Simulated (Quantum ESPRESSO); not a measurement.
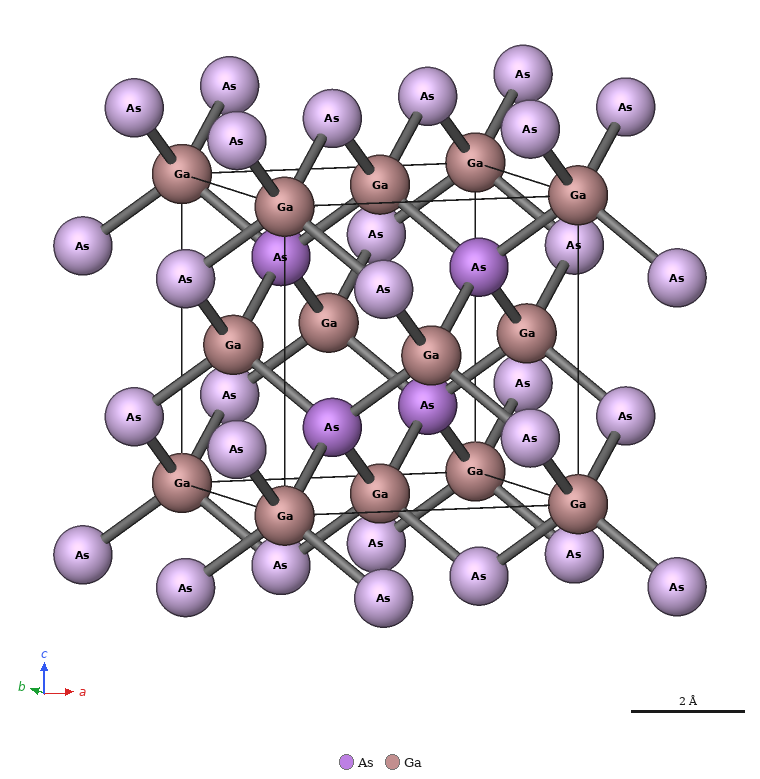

**Figure 1.** The structure as given in the input (ball-and-stick view of the cell 4 times as large as that of the calculation, set on its symmetry axes, seen slightly off an axis; neighbours outside the cell are drawn fainter). Near neighbours in the crystal (not all of them lie inside the picture): As has 4 Ga at 2.40 Å; Ga has 4 As at 2.40 Å.

**Single-point calculation, with input and output: GaAs**

The run: single-point calculation of GaAs (2 atoms in the cell). Method and program: Kohn-Sham DFT of a periodic cell, LDA, PseudoDojo 0.4.1 SR LDA standard, no spin polarisation (Quantum ESPRESSO 7.5).

The structure derives from an entry of the Crystallography Open Database. The volume is scaled by 0.94.

**The program's output**
```
This program is part of the open-source Quantum ESPRESSO suite
     for quantum simulation of materials; please cite
         "P. Giannozzi et al., J. Phys.:Condens. Matter 21 395502 (2009);
         "P. Giannozzi et al., J. Phys.:Condens. Matter 29 465901 (2017);
         "P. Giannozzi et al., J. Chem. Phys. 152 154105 (2020);
          URL
     in publications or presentations arising from this work. More details at

     Message from routine setup:
     using ibrav=0 with symmetry is DISCOURAGED, use correct ibrav instead

     G-vector sticks info
     --------------------
     sticks:   dense  smooth     PW     G-vecs:    dense   smooth      PW
     Sum        1201    1201    361                27581    27581    4477

     Using Slab Decomposition

     bravais-lattice index     =            0
     lattice parameter (alat)  =       7.4005  a.u.
     unit-cell volume          =     286.5911 (a.u.)^3
     number of atoms/cell      =            2
     number of atomic types    =            2
     number of electrons       =        28.00
     number of Kohn-Sham states=           21
     kinetic-energy cutoff     =      80.0000  Ry
     charge density cutoff     =     320.0000  Ry
     scf convergence threshold =      4.0E-10
     mixing beta               =       0.5000
     number of iterations used =            8  plain     mixing
     Exchange-correlation= SLA  PW   NOGX NOGC
                           (   1   4   0   0   0   0   0)

     celldm(1)=   7.400469  celldm(2)=   0.000000  celldm(3)=   0.000000
     celldm(4)=   0.000000  celldm(5)=   0.000000  celldm(6)=   0.000000

     crystal axes: (cart. coord. in units of alat)
               a(1) = (   0.000000   0.707107   0.707107 )
               a(2) = (   0.707107   0.000000   0.707107 )
               a(3) = (   0.707107   0.707107   0.000000 )

     reciprocal axes: (cart. coord. in units 2 pi/alat)
               b(1) = ( -0.707107  0.707107  0.707107 )
               b(2) = (  0.707107 -0.707107  0.707107 )
               b(3) = (  0.707107  0.707107 -0.707107 )

     PseudoPot. # 1 for As read from file:
     As.upf
     Pseudo is Norm-conserving + core correction, Zval = 15.0
     Generated using ONCVPSP code by D. R. Hamann
     Using radial grid of 1326 points,  6 beta functions with:
                l(1) =   0
                l(2) =   0
                l(3) =   1
                l(4) =   1
                l(5) =   2
                l(6) =   2

     PseudoPot. # 2 for Ga read from file:
     Ga.upf
     Pseudo is Norm-conserving + core correction, Zval = 13.0
     Generated using ONCVPSP code by D. R. Hamann
     Using radial grid of 1858 points,  6 beta functions with:
                l(1) =   0
                l(2) =   0
                l(3) =   1
                l(4) =   1
                l(5) =   2
                l(6) =   2

     atomic species   valence    mass     pseudopotential
     As               15.00    74.92160     As( 1.00)
     Ga               13.00    69.72300     Ga( 1.00)

     24 Sym. Ops. (no inversion) found

   Cartesian axes

     site n.     atom                  positions (alat units)
         1        As     tau(   1) = (   1.0606602   1.0606602   1.0606602  )
         2        Ga     tau(   2) = (   0.0000000   0.0000000   0.0000000  )

     number of k points=    29  Fermi-Dirac smearing, width (Ry)=  0.0037
                       cart. coord. in units 2pi/alat
        k(    1) = (   0.0000000   0.0000000   0.0000000), wk =   0.0039062
        k(    2) = (   0.0883883   0.0883883  -0.0883883), wk =   0.0312500
        k(    3) = (   0.1767767   0.1767767  -0.1767767), wk =   0.0312500
        k(    4) = (   0.2651650   0.2651650  -0.2651650), wk =   0.0312500
        k(    5) = (  -0.3535534  -0.3535534   0.3535534), wk =   0.0156250
        k(    6) = (   0.1767767   0.0000000   0.0000000), wk =   0.0234375
        k(    7) = (   0.2651650   0.0883883  -0.0883883), wk =   0.0937500
        k(    8) = (   0.3535534   0.1767767  -0.1767767), wk =   0.0937500
        k(    9) = (  -0.2651650  -0.4419417   0.4419417), wk =   0.0937500
        k(   10) = (  -0.1767767  -0.3535534   0.3535534), wk =   0.0937500
        k(   11) = (  -0.0883883  -0.2651650   0.2651650), wk =   0.0937500
        k(   12) = (   0.0000000  -0.1767767   0.1767767), wk =   0.0468750
        k(   13) = (   0.3535534   0.0000000   0.0000000), wk =   0.0234375
        k(   14) = (   0.4419417   0.0883883  -0.0883883), wk =   0.0937500
        k(   15) = (  -0.1767767  -0.5303301   0.5303301), wk =   0.0937500
        k(   16) = (  -0.0883883  -0.4419417   0.4419417), wk =   0.0937500
        k(   17) = (   0.0000000  -0.3535534   0.3535534), wk =   0.0468750
        k(   18) = (   0.5303301  -0.0000000   0.0000000), wk =   0.0234375
        k(   19) = (  -0.0883883  -0.6187184   0.6187184), wk =   0.0937500
        k(   20) = (   0.0000000  -0.5303301   0.5303301), wk =   0.0468750
        k(   21) = (  -0.7071068   0.0000000   0.0000000), wk =   0.0117188
        k(   22) = (   0.3535534   0.1767767   0.0000000), wk =   0.0937500
        k(   23) = (  -0.2651650  -0.4419417   0.6187184), wk =   0.1875000
        k(   24) = (  -0.1767767  -0.3535534   0.5303301), wk =   0.0937500
        k(   25) = (  -0.1767767  -0.5303301   0.7071068), wk =   0.0937500
        k(   26) = (  -0.0883883  -0.4419417   0.6187184), wk =   0.1875000
        k(   27) = (   0.0000000  -0.3535534   0.5303301), wk =   0.0937500
        k(   28) = (  -0.7071068   0.1767767  -0.0000000), wk =   0.0468750
        k(   29) = (  -0.7071068   0.3535534   0.0000000), wk =   0.0234375

     Dense  grid:    27581 G-vectors     FFT dimensions: (  45,  45,  45)

     Initial potential from superposition of free atoms

     starting charge      27.9977, renormalised to      28.0000
     Starting wfcs are   18 randomized atomic wfcs +    3 random wfcs

     Self-consistent Calculation

     iteration #  1     ecut=    80.00 Ry     beta= 0.50
     Davidson diagonalization with overlap
     ethr =  1.00E-02,  avg # of iterations =  5.4

     Threshold (ethr) on eigenvalues was too large:
     Diagonalizing with lowered threshold

     Davidson diagonalization with overlap
     ethr =  1.75E-04,  avg # of iterations =  3.4

     total energy              =    -364.71868241 Ry
     estimated scf accuracy    <       0.04938161 Ry

     iteration #  2     ecut=    80.00 Ry     beta= 0.50
     Davidson diagonalization with overlap
     ethr =  1.76E-04,  avg # of iterations =  2.0

     total energy              =    -364.72346507 Ry
     estimated scf accuracy    <       0.00532304 Ry

     iteration #  3     ecut=    80.00 Ry     beta= 0.50
     Davidson diagonalization with overlap
     ethr =  1.90E-05,  avg # of iterations =  3.6

     total energy              =    -364.72360309 Ry
     estimated scf accuracy    <       0.00067489 Ry

     iteration #  4     ecut=    80.00 Ry     beta= 0.50
     Davidson diagonalization with overlap
     ethr =  2.41E-06,  avg # of iterations =  3.6

     total energy              =    -364.72364174 Ry
     estimated scf accuracy    <       0.00001706 Ry

     iteration #  5     ecut=    80.00 Ry     beta= 0.50
     Davidson diagonalization with overlap
     ethr =  6.09E-08,  avg # of iterations =  2.0

     total energy              =    -364.72364374 Ry
     estimated scf accuracy    <       0.00000040 Ry

     iteration #  6     ecut=    80.00 Ry     beta= 0.50
     Davidson diagonalization with overlap
     ethr =  1.44E-09,  avg # of iterations =  2.3

     total energy              =    -364.72364383 Ry
     estimated scf accuracy    <       0.00000002 Ry

     iteration #  7     ecut=    80.00 Ry     beta= 0.50
     Davidson diagonalization with overlap
     ethr =  8.01E-11,  avg # of iterations =  2.3

     total energy              =    -364.72364383 Ry
     estimated scf accuracy    <          2.9E-09 Ry

     iteration #  8     ecut=    80.00 Ry     beta= 0.50
     Davidson diagonalization with overlap
     ethr =  1.04E-11,  avg # of iterations =  1.8

     End of self-consistent calculation

          k = 0.0000 0.0000 0.0000 (  3479 PWs)   bands (ev):

   -26.0216 -26.0216 -26.0216 -26.0083 -26.0083  -5.6423  -5.6423  -5.6423
    -5.5471  -5.5471  -3.8549   9.3910   9.3910   9.3910  10.1423  13.0992
    13.0992  13.0992  16.9514  19.7818  19.7819

          k = 0.0884 0.0884-0.0884 (  3476 PWs)   bands (ev):

   -26.0216 -26.0214 -26.0214 -26.0082 -26.0082  -5.6605  -5.6379  -5.6379
    -5.5474  -5.5474  -3.6551   7.3812   9.1295   9.1295  11.1302  13.4758
    13.4758  13.6323  17.9514  18.7968  18.7968

          k = 0.1768 0.1768-0.1768 (  3461 PWs)   bands (ev):

   -26.0215 -26.0210 -26.0210 -26.0081 -26.0081  -5.6987  -5.6285  -5.6285
    -5.5470  -5.5470  -3.0977   5.0610   8.6484   8.6484  10.8984  14.0156
    14.0156  15.5158  18.3125  18.5420  18.5420

          k = 0.2652 0.2652-0.2652 (  3458 PWs)   bands (ev):

   -26.0214 -26.0207 -26.0207 -26.0080 -26.0080  -5.7316  -5.6211  -5.6211
    -5.5444  -5.5444  -2.3419   3.1780   8.2820   8.2820  10.5453  14.0800
    14.0800  17.0463  18.5103  19.7983  19.7983

          k =-0.3536-0.3536 0.3536 (  3444 PWs)   bands (ev):

   -26.0213 -26.0205 -26.0205 -26.0079 -26.0079  -5.7441  -5.6187  -5.6187
    -5.5427  -5.5427  -1.8994   2.3504   8.1510   8.1510  10.4157  14.0148
    14.0148  17.0389  20.0680  21.5904  21.5904

          k = 0.1768 0.0000 0.0000 (  3475 PWs)   bands (ev):

   -26.0218 -26.0213 -26.0213 -26.0083 -26.0081  -5.6700  -5.6338  -5.6338
    -5.5509  -5.5450  -3.5891   7.3930   8.6622   8.6622  11.9496  12.4185
    14.1415  14.1415  17.4363  18.3569  20.0462

          k = 0.2652 0.0884-0.0884 (  3473 PWs)   bands (ev):

   -26.0218 -26.0209 -26.0209 -26.0083 -26.0079  -5.6999  -5.6259  -5.6240
    -5.5540  -5.5431  -3.1502   5.6337   8.1174   8.1322  11.9921  12.8579
    14.9214  14.9772  17.3515  19.5944  19.8022

          k = 0.3536 0.1768-0.1768 (  3476 PWs)   bands (ev):

   -26.0216 -26.0206 -26.0205 -26.0083 -26.0078  -5.7299  -5.6193  -5.6156
    -5.5531  -5.5414  -2.4434   3.7374   7.4788   7.8205  11.7007  13.5648
    15.0379  15.6283  18.8092  19.7498  20.6642

          k =-0.2652-0.4419 0.4419 (  3468 PWs)   bands (ev):

   -26.0213 -26.0205 -26.0203 -26.0081 -26.0078  -5.7461  -5.6162  -5.6127
    -5.5484  -5.5419  -1.8220   2.5326   7.0184   7.8140  11.5137  13.6875
    14.7335  17.2284  19.0642  21.0050  21.5887

          k =-0.1768-0.3536 0.3536 (  3461 PWs)   bands (ev):

   -26.0212 -26.0206 -26.0205 -26.0080 -26.0079  -5.7417  -5.6165  -5.6152
    -5.5461  -5.5449  -1.9799   2.8145   6.8648   8.1051  11.5608  13.8997
    14.4673  17.2843  19.1811  19.3015  21.2690

          k =-0.0884-0.2652 0.2652 (  3463 PWs)   bands (ev):

   -26.0214 -26.0209 -26.0207 -26.0081 -26.0079  -5.7182  -5.6229  -5.6205
    -5.5501  -5.5447  -2.6993   4.3312   7.0968   8.6061  11.8041  14.1481
    14.1620  15.6135  17.7822  19.2172  20.7602

          k = 0.0000-0.1768 0.1768 (  3465 PWs)   bands (ev):

   -26.0216 -26.0213 -26.0210 -26.0082 -26.0080  -5.6852  -5.6330  -5.6288
    -5.5500  -5.5457  -3.3359   6.1559   7.8843   9.0879  11.8448  13.4678
    13.6036  14.8881  17.7187  18.6958  19.2823

          k = 0.3536 0.0000 0.0000 (  3479 PWs)   bands (ev):

   -26.0222 -26.0205 -26.0205 -26.0086 -26.0076  -5.7227  -5.6128  -5.6128
    -5.5622  -5.5398  -2.8441   5.1847   7.5437   7.5437  11.2372  12.6990
    16.1735  16.1735  16.9796  20.8358  21.0131

          k = 0.4419 0.0884-0.0884 (  3470 PWs)   bands (ev):

   -26.0222 -26.0201 -26.0201 -26.0086 -26.0074  -5.7452  -5.6052  -5.6028
    -5.5656  -5.5377  -2.2443   3.9169   6.7565   7.1893  11.3866  12.7099
    15.9493  16.7740  19.1982  21.5711  21.7905

          k =-0.1768-0.5303 0.5303 (  3454 PWs)   bands (ev):

   -26.0218 -26.0201 -26.0199 -26.0084 -26.0074  -5.7565  -5.6057  -5.5989
    -5.5613  -5.5391  -1.5911   2.8057   5.8749   7.1722  11.4921  14.1991
    15.6856  16.4897  20.0264  21.7534  22.2887

          k =-0.0884-0.4419 0.4419 (  3463 PWs)   bands (ev):

   -26.0213 -26.0205 -26.0200 -26.0082 -26.0077  -5.7538  -5.6095  -5.6018
    -5.5536  -5.5448  -1.4815   2.6591   5.4248   7.4939  11.7383  14.9690
    15.9519  16.9104  18.0947  19.3092  22.1938

          k = 0.0000-0.3536 0.3536 (  3463 PWs)   bands (ev):

   -26.0211 -26.0207 -26.0204 -26.0080 -26.0080  -5.7393  -5.6140  -5.6113
    -5.5499  -5.5474  -2.0543   3.4936   5.7230   8.0612  12.1515  15.1037
    15.1388  15.3080  17.8640  19.9480  22.4143

          k = 0.5303-0.0000 0.0000 (  3451 PWs)   bands (ev):

   -26.0226 -26.0196 -26.0196 -26.0088 -26.0071  -5.7642  -5.5910  -5.5910
    -5.5750  -5.5345  -1.7861   3.2280   6.7590   6.7590  10.6680  11.5656
    18.4109  18.4109  19.1110  22.1161  23.3327

          k =-0.0884-0.6187 0.6187 (  3444 PWs)   bands (ev):

   -26.0225 -26.0195 -26.0194 -26.0088 -26.0071  -5.7720  -5.5907  -5.5863
    -5.5735  -5.5348  -1.2661   2.5235   5.9961   6.6676  10.9247  11.9761
    18.1475  18.6480  20.4765  22.2420  22.7485

          k = 0.0000-0.5303 0.5303 (  3444 PWs)   bands (ev):

   -26.0219 -26.0199 -26.0196 -26.0085 -26.0073  -5.7663  -5.5994  -5.5902
    -5.5649  -5.5398  -1.1189   2.4244   5.1785   6.9365  11.2112  14.0794
    17.5622  17.6764  18.2668  20.1525  24.1078

          k =-0.7071 0.0000 0.0000 (  3442 PWs)   bands (ev):

   -26.0228 -26.0193 -26.0193 -26.0089 -26.0069  -5.7793  -5.5817  -5.5817
    -5.5805  -5.5324  -1.0836   2.2179   6.4840   6.4840  10.6312  10.9159
    19.9377  19.9377  20.7450  23.1508  23.1805

          k = 0.3536 0.1768 0.0000 (  3479 PWs)   bands (ev):

   -26.0218 -26.0206 -26.0205 -26.0084 -26.0077  -5.7255  -5.6172  -5.6139
    -5.5575  -5.5413  -2.6293   4.5320   6.7679   7.9726  12.4734  12.9780
    14.7075  15.8654  18.0367  20.5209  21.0690

          k =-0.2652-0.4419 0.6187 (  3461 PWs)   bands (ev):

   -26.0215 -26.0205 -26.0201 -26.0083 -26.0076  -5.7454  -5.6128  -5.6058
    -5.5560  -5.5418  -1.9273   3.2160   6.0756   7.4938  12.5548  13.5674
    14.9485  16.4471  19.1258  20.4439  21.8889

          k =-0.1768-0.3536 0.5303 (  3456 PWs)   bands (ev):

   -26.0212 -26.0207 -26.0199 -26.0082 -26.0077  -5.7529  -5.6119  -5.6028
    -5.5529  -5.5434  -1.5240   2.5502   5.8987   7.2723  12.5086  13.4686
    15.8909  17.2568  18.0075  21.1466  21.8314

          k =-0.1768-0.5303 0.7071 (  3464 PWs)   bands (ev):

   -26.0221 -26.0200 -26.0196 -26.0086 -26.0073  -5.7597  -5.6003  -5.5942
    -5.5671  -5.5375  -1.6541   3.0757   6.0747   6.6851  11.9427  12.5656
    15.7826  18.3302  19.6987  21.5442  23.1572

          k =-0.0884-0.4419 0.6187 (  3457 PWs)   bands (ev):

   -26.0217 -26.0203 -26.0195 -26.0084 -26.0074  -5.7630  -5.6034  -5.5915
    -5.5621  -5.5412  -1.1975   2.5339   5.3981   6.4906  12.3366  14.1813
    15.3410  17.4171  19.0869  21.9356  22.7350

          k = 0.0000-0.3536 0.5303 (  3471 PWs)   bands (ev):

   -26.0212 -26.0208 -26.0197 -26.0083 -26.0076  -5.7571  -5.6082  -5.5956
    -5.5571  -5.5443  -1.3572   2.7198   5.2415   6.8628  12.7431  14.6694
    14.9171  17.2561  18.3262  20.0705  23.8245

          k =-0.7071 0.1768-0.0000 (  3444 PWs)   bands (ev):

   -26.0223 -26.0198 -26.0193 -26.0087 -26.0071  -5.7723  -5.5923  -5.5872
    -5.5699  -5.5366  -1.0473   2.3162   5.9700   6.0618  11.8130  12.1091
    17.7571  17.9694  20.7659  22.0951  23.0733

          k =-0.7071 0.3536 0.0000 (  3448 PWs)   bands (ev):

   -26.0213 -26.0208 -26.0192 -26.0084 -26.0074  -5.7645  -5.6038  -5.5890
    -5.5606  -5.5432  -1.0101   2.4289   5.5373   5.7277  14.0709  14.2194
    14.8998  15.3824  20.8341  22.0608  23.0198

     the Fermi energy is     9.7946 ev

!    total energy              =    -364.72364383 Ry
     estimated scf accuracy    <          3.9E-10 Ry
     smearing contrib. (-TS)   =      -0.00000024 Ry
     internal energy E=F+TS    =    -364.72364359 Ry

     The total energy is F=E-TS. E is the sum of the following terms:
     one-electron contribution =    -186.41006654 Ry
     hartree contribution      =     112.15938072 Ry
     xc contribution           =     -87.98658928 Ry
     ewald contribution        =    -202.48636849 Ry

     convergence has been achieved in   8 iterations

     Forces acting on atoms (cartesian axes, Ry/au):

     atom    1 type  1   force =    -0.00000000   -0.00000000    0.00000000
     atom    2 type  2   force =     0.00000000    0.00000000   -0.00000000

     Total force =     0.000000     Total SCF correction =     0.000000

     Computing stress (Cartesian axis) and pressure

          total   stress  (Ry/bohr**3)                   (kbar)     P=       25.60
   0.00017404  -0.00000000   0.00000000           25.60       -0.00        0.00
   0.00000000   0.00017404   0.00000000            0.00       25.60        0.00
   0.00000000   0.00000000   0.00017404            0.00        0.00       25.60

=------------------------------------------------------------------------------=
   JOB DONE.
=------------------------------------------------------------------------------=
```

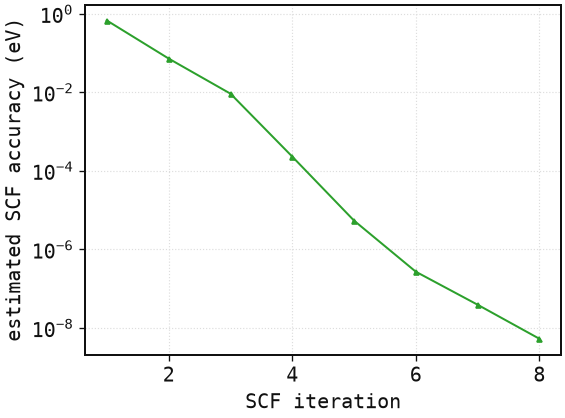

**Figure 2.** Convergence of the self-consistent field: estimated SCF accuracy against the iteration. The field takes 8 iterations in all.

The run was set up as follows.

**Input file**
```
&CONTROL
  calculation = 'scf'
  prefix = 'pwscf'
  outdir = './tmp'
  pseudo_dir = './pseudo'
  tprnfor = .true.
  tstress = .true.
  disk_io = 'nowf'
/
&SYSTEM
  ibrav = 0
  nat = 2
  ntyp = 2
  ecutwfc = 80
  nbnd = 21
  occupations = 'smearing'
  smearing = 'fd'
  degauss = 0.00367493
/
&ELECTRONS
  conv_thr = 4d-10
  electron_maxstep = 120
  mixing_beta = 0.5
/
ATOMIC_SPECIES
As    74.9216 As.upf
Ga    69.7230 Ga.upf
CELL_PARAMETERS angstrom
   0.0000000000    2.7691429914    2.7691429914
   2.7691429914    0.0000000000    2.7691429914
   2.7691429914    2.7691429914    0.0000000000
ATOMIC_POSITIONS crystal
As     0.7500000000    0.7500000000    0.7500000000
Ga     0.0000000000    0.0000000000    0.0000000000
K_POINTS automatic
8 8 8 0 0 0
```

Run as:
```bash
OMP_NUM_THREADS=1 pw.x -in pw.in > pw.out
```

**Key numbers**

```json
{"quantity": "outcome", "value": "converged"}
{"quantity": "space group (tolerance 0.01 Å)", "value": "F-43m (216)"}
{"quantity": "electrons treated", "value": "28"}
{"quantity": "free energy", "value": "−4962.3180 eV"}
{"quantity": "Fermi energy", "value": "9.795 eV"}
{"quantity": "gap on the k-point mesh", "value": "0.75 eV"}
{"quantity": "pressure", "value": "2.56 GPa"}
{"quantity": "largest force (length of the vector)", "value": "under 0.001 eV/Å"}
{"quantity": "hardware", "value": "1 thread of AMD EPYC (Zen 3), 16 GiB of memory available, shared host"}
{"quantity": "wall time", "value": "44 s"}
{"quantity": "peak memory", "value": "0.09 GiB"}
```
